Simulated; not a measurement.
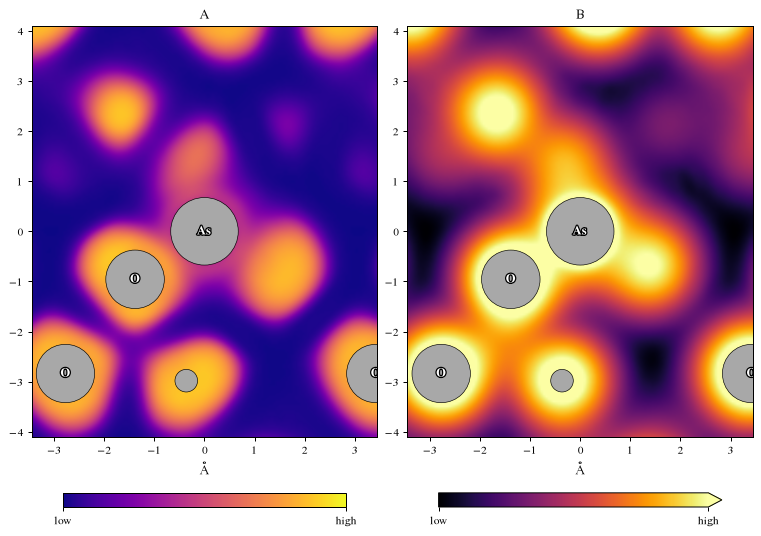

BAsO₄: 2 fields on the (011̄) plane of the conventional cell, with unlabelled colour scales. Grey discs cover the atomic cores.

Space group C2; changed on purpose from its base cell (uniaxial strain along a, b, c and atoms relaxed: -2.0 %).

Method: DFT LDA, scalar-relativistic, plane waves, PAW.

The panels show electron localisation function and valence pseudo-density in some order. Assign them.

Answer. Panel A: electron localisation function. Panel B: valence pseudo-density. From the grid: As–O (1.69 Å): ρ is about 1.4 e/Å³ halfway; the ELF peaks at about 0.75 between the atoms (a short, strongly polar bond).

Run time: the LDA cell relaxation behind this needed 5.2 min of wall time on one thread of Intel Xeon at 2.7 GHz. Shared host; development build.
